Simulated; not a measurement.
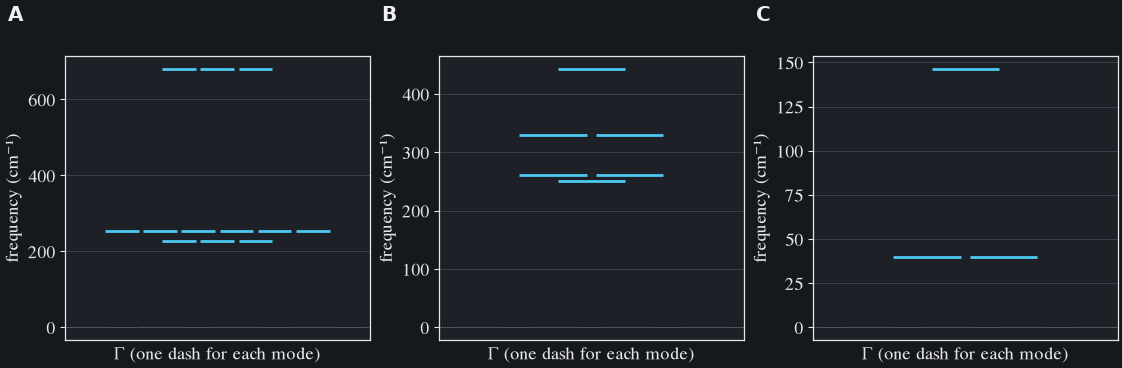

Each panel shows the zone-centre optical phonon frequencies (the three acoustic modes are left out) for one of these solids: Al₂Ru, I4/mmm (No. 139), 13.7 Å³/atom; Au, P6_3/mmc (No. 194), 17.0 Å³/atom; Ti₃AlC, Pm-3m (No. 221), 14.5 Å³/atom.

Method: harmonic phonon frequencies at the zone centre with atoms at rest in the given cell, without the long-range term of polar modes, the three translations left out, imaginary frequencies are negative; plane waves with PAW datasets, Γ-centred k mesh. Level: PBEsol, no spin polarisation.

Which panel belongs to which solid?

A is Ti₃AlC (modes from 226.6 to 681.6 cm⁻¹); B is Al₂Ru (modes from 250.2 to 443.4 cm⁻¹); C is Au (modes from 40.0 to 146.4 cm⁻¹).

For Al₂Ru, limits of the calculation: metal sensitive to the k mesh.

For Au, limits of the calculation: metal sensitive to the k mesh.

For Ti₃AlC, limits of the calculation: metal sensitive to the k mesh.

Timing: 3 timed runs behind this (PBEsol phonon) took 33 s to 4.3 min of wall time each, on 1 to 2 threads of various AMD EPYC, Arm Neoverse and Intel Xeon processors. The hosts were shared with other jobs. The program was a development build.
